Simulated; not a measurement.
CoSi2: field-gradient calculation

The run: field-gradient calculation of CoSi2 (I4/mmm, 3 atoms in the cell). Method and program: DFT, PBE, PAW with the program's default frozen-core files, scalar-relativistic, spin-polarised.

The structure derives from an entry of the Crystallography Open Database. It belongs to a series of runs on one base structure; here: zz strain of +1 %, PAW files. Figures and captions count atoms from 1; the log counts them from 0 in places.

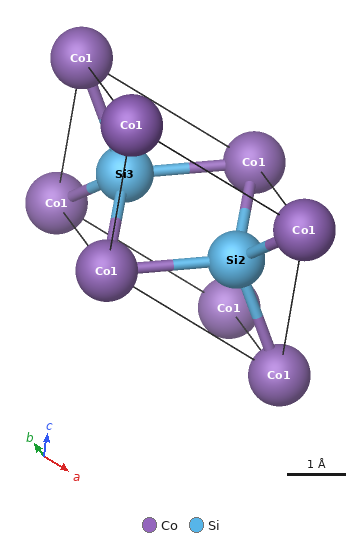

Figure 1. The structure as given in the input (ball-and-stick view of the reduced cell, seen slightly off an axis; atoms are numbered from 1 in the order of the input). Near neighbours in the crystal (not all of them lie inside the picture): Co has 8 Si at 2.33 Å; Si has 4 Co at 2.33 Å.

## Results in brief

```tsv
quantity	value
outcome	converged
space group (tolerance 0.01 Å)	I4/mmm (139)
electrons treated	25
free energy	−6399.1765 eV
Fermi energy	12.640 eV
net moment of the cell	0.00 μB
integrated absolute moment	0.00 μB
pressure	−2.26 GPa
field gradient V_zz (10²¹ V/m²)	Co 0.0750, Si 0.0078, Si 0.0078
largest force (length of the vector)	under 0.001 eV/Å
hardware	1 thread of Intel Xeon (Sapphire Rapids), 64 GiB of memory available, shared host
wall time	11 s
peak memory	0.54 GiB
```

## Notes

The program warns: starting moments were lost or changed.

## Input
```yaml
crystal:
  lattice:
    - [0.0, 2.6825, 2.709325]
    - [2.6825, 0.0, 2.709325]
    - [2.6825, 2.6825, 0.0]
  atoms:
    - { symbol: Co, position: [0.0, 0.0, 0.0], spin: 2.0 }
    - { symbol: Si, position: [0.25, 0.25, 0.25] }
    - { symbol: Si, position: [0.75, 0.75, 0.75] }
magnetization:
  spin_polarized: true
kpoints:
  mp_grid: { grid: [11, 11, 11] }
scf:
  occupations: { method: fermi_dirac, width: 0.05 }
hamiltonian:
  xc: pbe
  pseudopotentials: { kind: paw }
output:
  forces: true
  stress: true
  eigenvalues: true
  efg: { contact_densities: true }
```

Command:
```bash
dft run input.yaml --threads 1 --pin off --max-ram 4096MiB --backend cpu --events-out ev --progress --plain --runs-dir out
```

## Output
```
Engine: dft, x86_64-unknown-linux-gnu
Pseudopotentials: kind: paw
Pseudopotential: Co, paw, valence charge 17, recommended cutoff 420 eV (normal), Co.paw
Pseudopotential: Si, paw, valence charge 4, recommended cutoff 420 eV (normal), Si.paw
Functional definition: PBE
  parameter kappa = 0.804
  parameter beta = 0.06672455060314922
  exchange = pbe_x(kappa = kappa, mu = beta*pi^2/3)
  correlation = pbe_c(beta = beta)
Crystal: 3 atoms, lattice volume = 38.992 Å³
Basis set: ecut = 420 eV, 749 PW (Γ), exchange–correlation on 54×54×54 points (8 copies of the dense FFT grid, shifted against one another)
Bands: 18, of which v1, the nominal top of the filled ones, is band 13 counted from 1 (12 counted from 0)
Symmetry: 16 space group operations
Space group: I4/mmm (ITA 139), of the structure as read, at distance tolerance 3.4e-5 Å
Magnetic group: BNS 139.531 (UNI 1191), of the structure as read, at distance tolerance 3.4e-5 Å
k-points: 126 of 1331
Non-local potential: Co, projectors of the file, l = 0: 3, l = 1: 2, l = 2: 3, l = 3: 1
Non-local potential: Si, projectors of the file, l = 0: 2, l = 1: 2, l = 2: 2
PAW form: soft (Blöchl's): semilocal exchange-correlation on the pseudo side does not see the compensation charge
PAW one-centre angular grid: Co, 590 points (default); XC on 64 Gauss nodes
PAW one-centre angular grid: Si, 110 points (default); XC on 64 Gauss nodes
Initial density: superposition of atomic densities (chi_scale 0.1, normalization cell)
Starting moments: Σ|m| = 2 μB on 1 of 3 sites
Initial wavefunctions: pseudopotential atomic-orbital guess
Functional: x = pbe(κ = 0.804, μ = 0.2195149727645171), c = pbe(β = 0.06672455060314922)
SCF iter   1: F=—  HF=-6398.236980 eV  |F-HF|=—  |Δ(HF+E_count)|=         —  Δρ=1.53e-1 (↑1.53e-1 ↓9.69e-2)  dr2=1.41e0  dr2_m=5.33e0  M=0.239 μB ∫|m|=0.379 μB  β_m=0.30  ethr=3.10e-3  ⟨swp⟩=5.7  Hψ=22722  notcnv=0
Mixer restart at iter 1: flushing history
preconditioner: auto → Kerker (q_TF=auto, 2.533 Å⁻¹)  [metal: Δε(μ)=0.007 eV  Ē_g=8.663 eV  σ=0.050 eV  W_gap=0.03  n_scr=14 (ndim 8)  ℏωp=24.5 eV  f_vac=0.000  D(μ)=1.43/eV (n_scr^D=14)]
spin=Collinear: Kerker preconditioning applied to the charge; magnetization (m = ρ↑ − ρ↓) channel mixes plain (no charge-response kernel on spin).
SCF iter   2: F=—  HF=-6397.679389 eV  |F-HF|=—  |Δ(HF+E_count)|=   5.58e-1  Δρ=1.05e-1 (↑8.28e-2 ↓1.05e-1)  dr2=1.02e0  dr2_m=3.02e0  M=0.177 μB ∫|m|=0.279 μB  β_m=0.62  ethr=3.10e-3  ⟨swp⟩=2.6  Hψ=9088  notcnv=0  defer=256
SCF iter   3: F=—  HF=-6399.375751 eV  |F-HF|=—  |Δ(HF+E_count)|=    1.70e0  Δρ=5.51e-2 (↑5.51e-2 ↓2.67e-2)  dr2=4.27e-1  dr2_m=4.97e-1  M=0.052 μB ∫|m|=0.122 μB  β_m=0.75  ethr=3.10e-3  ⟨swp⟩=3.3  Hψ=9227  notcnv=0  defer=266
SCF iter   4: F=—  HF=-6399.219267 eV  |F-HF|=—  |Δ(HF+E_count)|=   1.56e-1  Δρ=1.39e-2 (↑1.39e-2 ↓1.35e-2)  dr2=3.30e-1  dr2_m=1.75e-4  M=-0.004 μB ∫|m|=0.012 μB  β_m=0.75  ethr=1.71e-3  ⟨swp⟩=2.3  Hψ=10302  notcnv=0  defer=264
SCF iter   5: F=—  HF=-6399.159870 eV  |F-HF|=—  |Δ(HF+E_count)|=   5.94e-2  Δρ=9.79e-3 (↑9.79e-3 ↓9.58e-3)  dr2=8.18e-2  dr2_m=1.31e-5  M=-0.001 μB ∫|m|=0.004 μB  β_m=0.88  ethr=1.32e-3  ⟨swp⟩=2.1  Hψ=6806  notcnv=0  defer=264
SCF iter   6: F=—  HF=-6399.173581 eV  |F-HF|=—  |Δ(HF+E_count)|=   1.37e-2  Δρ=2.55e-3 (↑2.55e-3 ↓2.51e-3)  dr2=5.57e-3  dr2_m=2.12e-5  M=-0.001 μB ∫|m|=0.003 μB  β_m=0.94  ethr=3.27e-4  ⟨swp⟩=2.0  Hψ=7658  notcnv=0  defer=262
SCF iter   7: F=—  HF=-6399.176196 eV  |F-HF|=—  |Δ(HF+E_count)|=   2.61e-3  Δρ=8.39e-4 (↑7.26e-4 ↓8.39e-4)  dr2=7.12e-4  dr2_m=2.18e-6  M=-0.000 μB ∫|m|=0.001 μB  β_m=0.97  ethr=2.23e-5  ⟨swp⟩=2.4  Hψ=7659  notcnv=0  defer=262
SCF iter   8: F=—  HF=-6399.176506 eV  |F-HF|=—  |Δ(HF+E_count)|=   3.10e-4  Δρ=1.14e-4 (↑9.83e-5 ↓1.14e-4)  dr2=2.99e-5  dr2_m=6.25e-8  M=-0.000 μB ∫|m|=0.000 μB  β_m=0.98  ethr=2.85e-6  ⟨swp⟩=2.0  Hψ=7089  notcnv=0  defer=262
SCF iter   9: F=—  HF=-6399.176515 eV  |F-HF|=—  |Δ(HF+E_count)|=   9.55e-6  Δρ=9.66e-5 (↑9.66e-5 ↓9.63e-5)  dr2=1.29e-5  dr2_m=1.02e-9  M=0.000 μB ∫|m|=0.000 μB  β_m=0.99  ethr=1.20e-7  ⟨swp⟩=2.2  Hψ=6049  notcnv=0  defer=262
SCF iter  10: F=—  HF=-6399.176515 eV  |F-HF|=—  |Δ(HF+E_count)|=   4.26e-7  Δρ=1.08e-5 (↑1.08e-5 ↓1.06e-5)  dr2=1.34e-7  dr2_m=6.98e-11  M=0.000 μB ∫|m|=0.000 μB  β_m=1.00  ethr=5.14e-8  ⟨swp⟩=2.6  Hψ=6272  notcnv=0  defer=262
SCF iter  11: F=—  HF=-6399.176515 eV  |F-HF|=—  |Δ(HF+E_count)|=   1.27e-8  Δρ=5.80e-6 (↑5.65e-6 ↓5.80e-6)  dr2=3.95e-8  dr2_m=5.43e-12  M=0.000 μB ∫|m|=0.000 μB  β_m=1.00  ethr=5.36e-10  ⟨swp⟩=2.3  Hψ=6781  notcnv=0  defer=262
SCF iter  12: F=-6399.176515 eV  HF=-6399.176515 eV  |F-HF|=1.93e-8  |Δ(HF+E_count)|=   4.21e-9  Δρ=4.19e-6 (↑4.19e-6 ↓4.19e-6)  dr2=2.19e-8  dr2_m=2.82e-13  M=0.000 μB ∫|m|=0.000 μB  ethr=1.58e-10  ⟨swp⟩=7.1  Hψ=18189  notcnv=0
SCF 1 converged in 12 iterations: F = -6399.176515 eV  dr2 = 2.19e-8
  greatest PAW one-centre occupation: 1.000 electrons in one spin orbital (limit 2), on the Co atom at site 0 (counted from 0), in its partial waves of l = 0
```

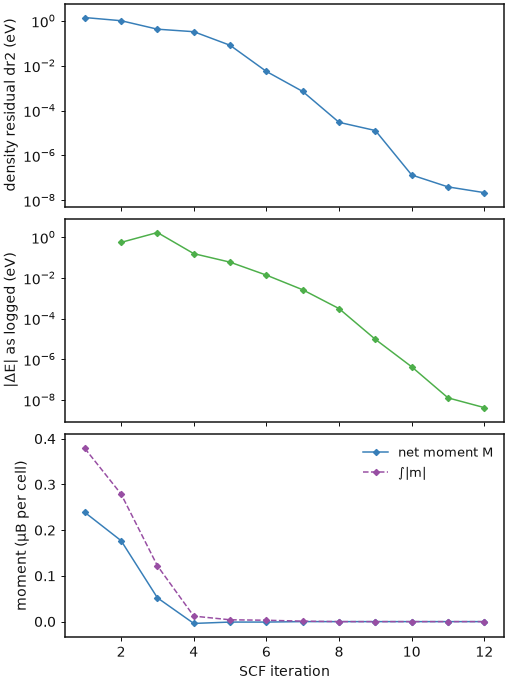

Figure 2. Convergence of the self-consistent field: density residual dr2, size of the energy change and magnetic moment against the SCF iteration. The residual falls at every step. The net moment goes from 0.2 to 0.0 μB per cell, and ∫|m| falls to zero.

```
WARN: the starting moments were not kept: the SCF closed with an absolute magnetisation of 6.4e-7 μB, where they sum to 2 μB in size (1 site). That is at most 0.1 of that sum. Measured as dr2_m measures the in/out step, that magnetisation stands 5.6e-14 eV from none, at or under the dr2_threshold of 1.0e-7 eV: it is no larger than a step whose dr2_m would equal this threshold. The system may hold no moment; this SCF shows only that its start led to no more than that. To try another start: raise the starting moments (crystal.atoms[].spin, magnetization.per_species, magnetization.initial_magnetization, or on a non-collinear deck that types none of these the spinor_matrix: blocks that start its atoms; where the total moment is fixed, keep their sum and leave initial_magnetization as it is; typed ones take the place of any that the run laid by itself, positive ones on a crystal's lanthanoids without a Hubbard term where scf.initial_density.shell_occupations: [] is typed) or, if the notice of its spin-set hold's release reads "site moments contracting" or "site moments show no strong build", lengthen the hold (scf.mixing.spin_hold: { on: { confirm: 4 } }). Each may lead to a state that holds a moment. A second SCF, from the converged charge density, with the starting moments and any scf.initial_density.shell_occupations laid on it anew, would have followed, and was not run: the deck does not ask for one (magnetization.retry_lost_moments is false, the default). To let it run, set magnetization.retry_lost_moments: true and run the deck again, where that key's refused combinations let it; where memory then withholds it, that run's warning says so.
SCF converged after 12 iterations
Magnetization: 0.0000 μB (12.5000 up, 12.5000 down)
Absolute magnetization: 0.0000 μB (∫|ρ↑−ρ↓|, with the PAW one-centre terms)
Spin contamination: 0.0000 ħ² per cell (⟨S²⟩ above its minimum at these occupations)
Per-site moments (μB) at R_I (Å): [(3.6668486128824095e-9, 0.9614890653258803), (5.170570869874062e-8, 0.9614890653258806), (5.17057085956492e-8, 0.9614890653258803)]
Free energy (F): -6399.176515 eV
Harris-Foulkes:  -6399.176515 eV  (|F-HF|=1.93e-8)
Internal energy: -6399.168055 eV  (E = F + TS)
E sigma→0 (E₀):  -6399.172285 eV
Entropy (-TS):   -0.008460 eV (-2.820 meV/atom)
Fermi energy:    12.640331 eV
--- Per-component energies (eV) ---
  E_band       = -289.198549
  E_kinetic    = 546.275807
  E_local      = -4113.060733  (includes V_loc(G=0)·N_el)
  E_nonlocal   = 501.048587
  E_hartree    = 1788.405306
  E_xc         = -273.633477
  E_vxc        = -304.634700  (∫ρ·V_xc dr)
  E_paw        = -2541.249535  (= ΣΔE_a)
  E_vpaw       = -495.650720  (= ΣTr[D̂ρ^β])
  E_aug_tail   = 0.000128  (compensation charges beyond the density's cutoff)
  E_ewald      = -2306.954138
  E_smearing   = -0.008460  (= −TS)
  E_closure    = -0.000000  (closes the sum)
  Σ components = -6399.176515   (vs F -6399.176515, Δ=0.00e0)
--- Forces (eV/Å), atoms counted from 1 ---
  atom   1  Co    -0.00000000     0.00000000     0.00000000
  atom   2  Si     0.00000000     0.00000000     0.00000000
  atom   3  Si    -0.00000000     0.00000000     0.00000000
  max |Σ_I F_I| component: 2.78e-17 eV/Å
--- Stress (GPa, compression-positive) ---
       -1.963952       0.000000       0.000000
        0.000000      -1.963952      -0.000000
        0.000000       0.000000      -2.848539
  P = ⅓ Tr σ = -2.2588 GPa (-22.588 kbar)
--- PAW observables at the nuclei: V_zz in 10²¹ V/m², potentials from the cell's mean, atoms counted from 1 ---
  atom   1  Co V_zz =    +0.075047   η = 0.0000   by run symmetry: allowed
            electrostatic potential = -3388.139501 V   contact ρ = 114698.465054 e/Å³   contact ρ_s (e/Å³): all electrons +0.000002, valence +0.000001
  atom   2  Si V_zz =    +0.007754   η = 0.0000   by run symmetry: allowed
            electrostatic potential = -1364.073283 V   contact ρ = 12809.119107 e/Å³   contact ρ_s (e/Å³): all electrons -0.000000, valence -0.000000
  atom   3  Si V_zz =    +0.007754   η = 0.0000   by run symmetry: allowed
            electrostatic potential = -1364.073283 V   contact ρ = 12809.119107 e/Å³   contact ρ_s (e/Å³): all electrons -0.000000, valence -0.000000
--- Band table (eV; the first three rows and the last of 252) ---
  k-point 0 ↑: bands = ["-82.0895", "-45.4111", "-45.3979", "-45.3979", "-0.3818", "8.6085", "8.6085", "8.6570", "10.7635", "10.8095", "13.2531", "15.9752", "15.9752", "15.9855", "16.0988", "16.0988", "16.1057", "18.0191"]
  k-point 1 ↑: bands = ["-82.0895", "-45.4112", "-45.3981", "-45.3980", "-0.2576", "8.3051", "8.6539", "8.6855", "10.7266", "10.7723", "13.3652", "14.5212", "15.2276", "15.2327", "16.8445", "16.8566", "17.6608", "17.7756"]
  k-point 2 ↑: bands = ["-82.0896", "-45.4114", "-45.3984", "-45.3980", "0.1123", "7.4846", "8.7775", "8.8001", "10.6521", "10.6950", "12.6126", "14.3986", "14.4190", "14.4474", "16.7871", "16.8852", "17.5367", "18.3462"]
  k-point 125 ↓: bands = ["-82.0895", "-45.4133", "-45.3988", "-45.3987", "3.6028", "5.6016", "6.0827", "8.8851", "9.0881", "10.6885", "10.7466", "10.9945", "11.4021", "14.3314", "15.8320", "20.2060", "21.7236", "23.1677"]
```
